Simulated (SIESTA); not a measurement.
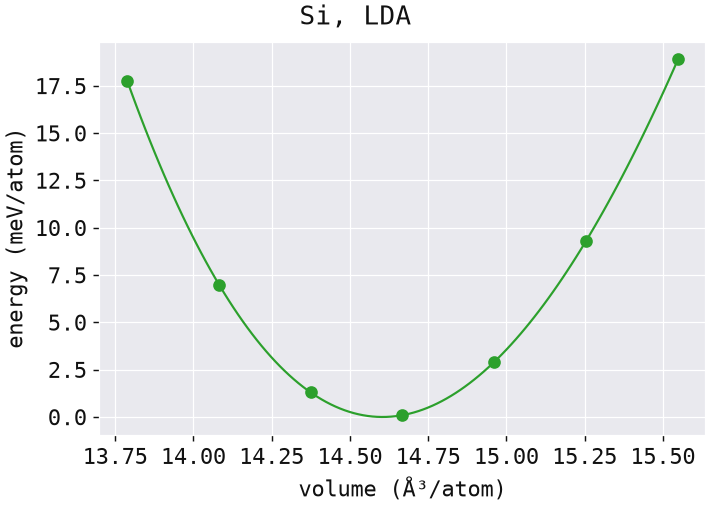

The figure shows the energy against volume for Si, space group P6/mmm (No. 191).

Structure:
```xyz
1
Lattice="2.6205 0.0000 0.0000 -1.3103 2.2695 0.0000 0.0000 0.0000 2.4664" Properties=species:S:1:pos:R:3 pbc="T T T"
Si    0.0000    0.0000    0.0000
```

Calculation (SIESTA 5.4.2): DFT in numerical atomic orbitals with pseudopotentials, no spin polarisation; energies at scaled volumes of the given cell, shape and fractions fixed, counted from the fit's minimum, third-order Birch-Murnaghan fit. Level: LDA.

k mesh 12×12×11; occupations Fermi–Dirac; smearing width 0.05 eV; potentials PseudoDojo 0.4 standard, converted to PSML, two zetas on semicore shells; program settings basis DZP, mesh cutoff 500 Ry.

From this curve and the settings, what does the calculation give for the pressure at the same points?

The pressure falls from 7.38 GPa at volume 13.79 Å³/atom to −6.02 GPa at 15.55 Å³/atom, and changes sign near 14.61 Å³/atom.

```tsv
volume (Å³/atom)	pressure (GPa)
13.79	7.38
14.08	4.46
14.37	1.84
14.67	-0.47
14.96	-2.55
15.25	-4.39
15.55	-6.02
```

Limits of the calculation: mulliken charges mean little with such far-reaching orbitals; the atomic fractions, and in a volume scan the shape, are frozen while scaling, which makes layered, chain and framework solids too stiff.

Timing: a run of the LDA equation of state behind this took 2.4 min of wall time on one thread of Arm Neoverse V2. The host was shared with other jobs, which can slow a run.
